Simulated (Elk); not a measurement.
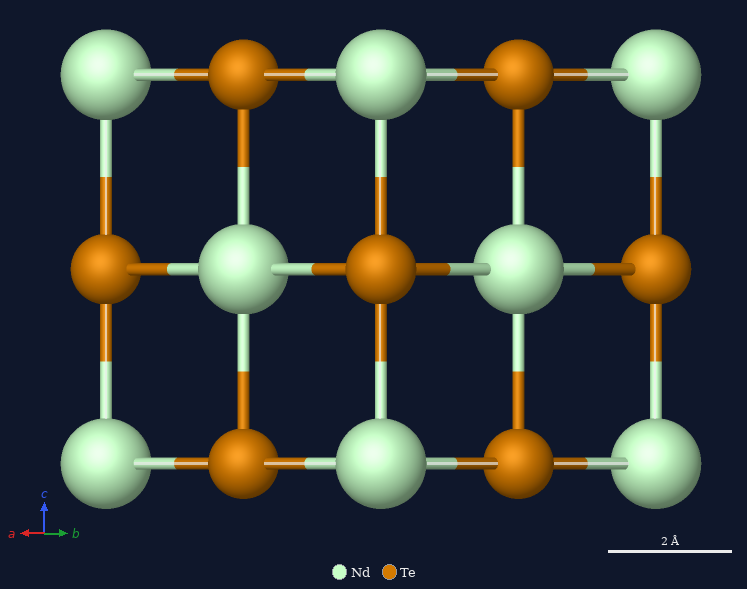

Structure drawing (ball-and-stick), viewed along [110]. The parallelepiped is the conventional unit cell.

Lattice parameters: a = 6.36 Å, b = 6.36 Å, c = 6.36 Å, α = 90.00°, β = 90.00°, γ = 90.00°.

Connected in the drawing: Nd–Te up to 4.01 Å (cut-off distances).

The composition is NdTe.

**To which lattice type does it belong?**

Face-centred cubic.

**Describe the coordination of Te.**

Each Te has six Nd in an octahedral arrangement at about 3.2 Å.

**How do the bonded atoms link up through the crystal?**

The bonds build a three-dimensional framework.

The cell started as a structure listed in the Materials Project. Earlier steps of the study may have refined or changed the cell and positions. An electronic-structure calculation with Elk was run on it.

The Elk run behind this (2 atoms in its input) needed 43 s on one thread (processor not recorded).
